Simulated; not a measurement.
Ti3Sn

Input

```
crystal:
  lattice:
    - [2.8366094075, -5.1945548792, 0.0]
    - [2.8366094075, 5.1945548792, 0.0]
    - [0.0, 0.0, 4.6875048329]
  atoms:
    - { symbol: Ti, position: [0.1788610204, 0.8211389796, 0.75] }
    - { symbol: Ti, position: [0.8211389796, 0.1788610204, 0.25] }
    - { symbol: Ti, position: [0.168547843, 0.314682762, 0.75] }
    - { symbol: Ti, position: [0.314682762, 0.168547843, 0.25] }
    - { symbol: Ti, position: [0.831452157, 0.685317238, 0.25] }
    - { symbol: Ti, position: [0.685317238, 0.831452157, 0.75] }
    - { symbol: Sn, position: [0.6673327513, 0.3326672487, 0.75] }
    - { symbol: Sn, position: [0.3326672487, 0.6673327513, 0.25] }
basis:
  ecutwfc: 500
kpoints:
  mp_grid: { grid: [8, 8, 8] }
hamiltonian:
  xc: r2scan
scf:
  occupations: { method: gaussian, width: 0.1 }
output:
  forces: true
  stress: true
  eigenvalues: true
  write_density: true
  write_potential: true
  elf: true
  volumetric_format: npy
relax:
  adjacent_minimum: "off"
  f_tol: 0.01
  max_steps: 30
  cell: { stress_tol: 0.1, fix: [volume] }
```

Command:

```sh
dft run input.yaml --threads 2 --pin off --max-ram 5120MiB --backend cpu --events-out ev --progress --plain --runs-dir out
```

Below, planes, directions and counts refer to the conventional cell (a = 5.67 Å, b = 10.39 Å, c = 4.69 Å, α = 90.00°, β = 90.00°, γ = 90.00°).

Space group Cmcm; a structure from a database of computed crystals, not necessarily the ambient phase; changed on purpose from its base cell (volume × 0.97, shape and atoms relaxed); computed pressure about 4 GPa in this cell; computed without spin polarisation.

Method: DFT r2SCAN, scalar-relativistic, plane waves, PAW.

What can the converged valence pseudo-density and electron localisation function tell about the bonding?

Ti–Sn (2.90 Å): ρ is about 0.23 e/Å³ halfway; the ELF is about 0.35 at the midpoint.
Ti–Sn (3.02 Å): ρ at the midpoint is about 0.21 e/Å³, with its minimum of 0.18 e/Å³ about 1.3 Å from Ti; the ELF is about 0.40 at the midpoint.

Metal or insulator at this level of theory?

It has no gap at the Fermi level at this level of theory.

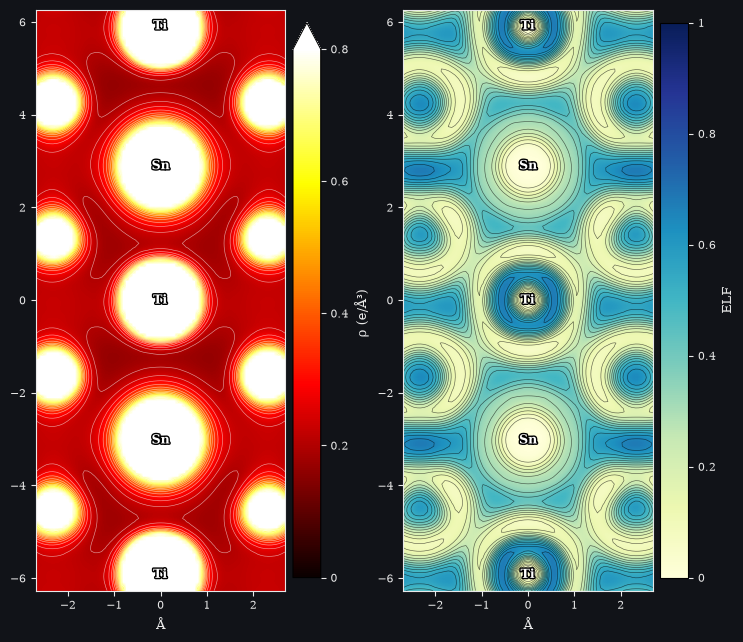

Computed valence pseudo-density and electron localisation function on the (110) plane of the conventional cell, in this order. Atoms just off the plane (Ti, 0.7 Å away) can leave unmarked features too.

The density is the valence pseudo-density of a PAW calculation; it isn't the true density close to the nuclei.

Time and hardware: the r2SCAN fixed-volume relaxation behind this (8 atoms in its input) needed 7.2 min of wall time on 2 threads of Intel Xeon at 2.5 GHz (Skylake/Cascade Lake), with a peak memory of 1.3 GiB. The host was shared, so the time is rough. The program was a development build.
